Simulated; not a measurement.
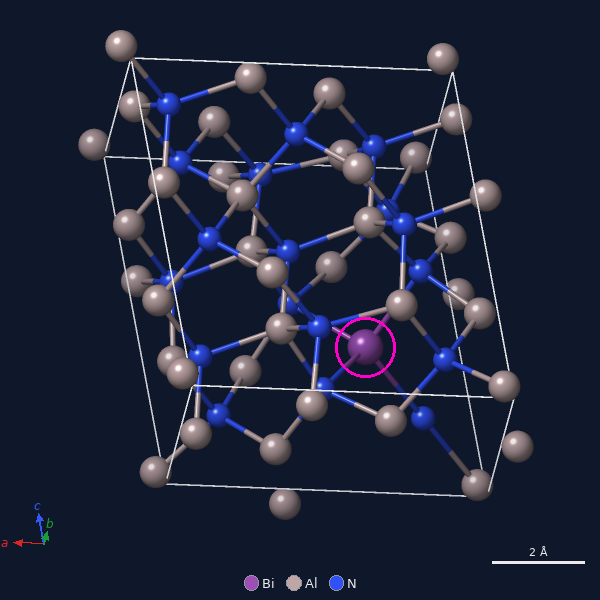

Drawn in the ball-and-stick manner and seen from a general direction. The frame is the supercell; atoms at its boundary are shown with their periodic copies. The host is AlN, in a cell of 36 sites, and the cell is neutral. A ring marks the defect's site.

**Name the defect and give its surroundings.**

Bismuth on an aluminium site (a substitutional impurity). It is bonded to four N in a distorted tetrahedral arrangement at about 2.2 to 2.4 Å.

The atoms were relaxed in the host's cell with DFT PBEsol, scalar-relativistic, plane waves, PAW.

The PBEsol relaxation behind this (36 atoms in its input) took 23 s of wall time on 8 threads of Arm Neoverse V1, with a peak memory of 0.66 GiB. The machine was shared, and the program was a development build.
